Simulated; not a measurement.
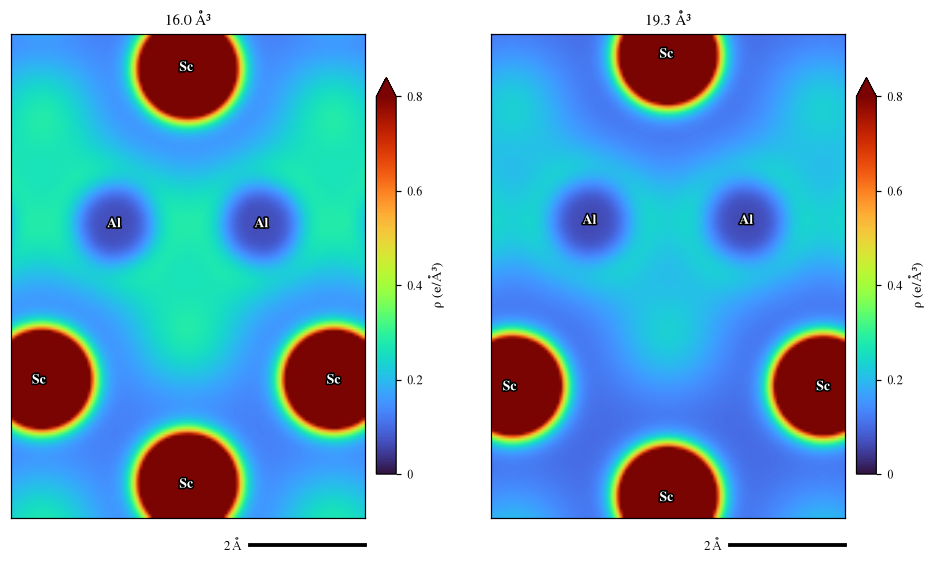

ScAl2. The valence electron density of cells scaled evenly to different volumes (given per atom above each panel), on the (011̄) plane of each (indices in the axes of the cell below), at one length scale and on one colour scale.

A structure from a database of computed crystals, not necessarily the ambient phase.

Method: DFT PBE, scalar-relativistic, plane waves, PAW.

The density is the valence pseudo-density of a PAW calculation; it isn't the true density close to the nuclei.

The largest cell:

```xyz
6
Lattice="0.0000 3.8677 3.8677 3.8677 0.0000 3.8677 3.8677 3.8677 0.0000" Properties=species:S:1:pos:R:3 pbc="T T T"
Sc    3.8677    3.8677    3.8677
Sc    5.8015    5.8015    5.8015
Al    0.9669    0.9669    0.9669
Al    0.9669    2.9008    2.9008
Al    2.9008    0.9669    2.9008
Al    2.9008    2.9008    0.9669
```

| volume (Å³/atom) | Al–Al contact in the plane (Å) | ρ at its midpoint (e/Å³) | pressure (GPa) | 
| --- | --- | --- | --- |
| 16.01 | 2.570 | 0.283 | 14.5 | 
| 16.56 | 2.599 | ? | ? | 
| 19.29 | 2.735 | 0.231 | −4.5 | 

Q: What values belong in the row with question marks?

A: Over the known rows ln ρ falls by 1.23 per Å of Al–Al distance (the line through the two), which gives 0.273 e/Å³ at 2.599 Å; the calculation gives 0.273 e/Å³. For the pressure, a straight line in volume between the neighbouring rows gives 11.3 GPa; the calculation gives 10.0, lower because pressure rises ever faster on compression.

Run times: 3 timed runs behind this (PBE single point; inputs of 6 atoms) needed 5.5 to 6.1 s of wall time each, on one thread of Arm Neoverse V1. Launch command: `dft run input.yaml --threads 1 --pin off --max-ram 2560MiB --backend cpu --events-out ev --progress --plain --runs-dir out`. The hosts were shared with other jobs. The program was a development build.
